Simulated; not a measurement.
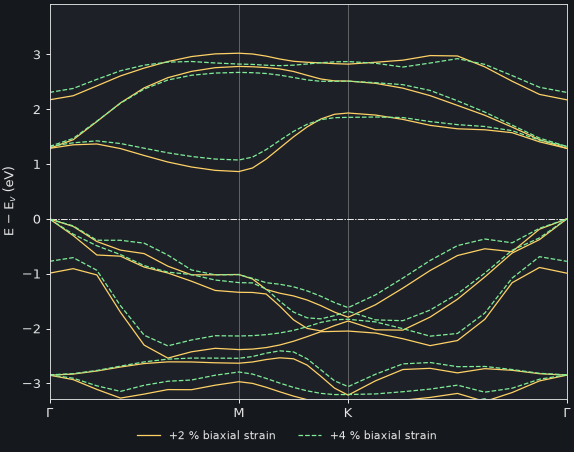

Band structures of ZrSeS (slab), 3 atoms in the cell, in two conditions, on a common k axis. Each is counted from its own valence-band top. Level of theory: DFT PBE+D3(BJ), scalar-relativistic, plane waves, PAW, no spin polarisation.

Q: What does the change do to the gap?

A: With +2 % biaxial strain the gap along the path is 0.86 eV, indirect; with +4 % biaxial strain the gap along the path is 1.08 eV, indirect. The change is 0.21 eV from the first to the second.

The top valence band spans 1.8 eV in the first set and 1.6 eV in the second.

Cost: of two timed runs behind this (PBE+D3(BJ) relaxation; inputs of 3 atoms), the shorter took 38 s of wall time and the longer 58 s, on one thread (processor not recorded). The program was a development build.
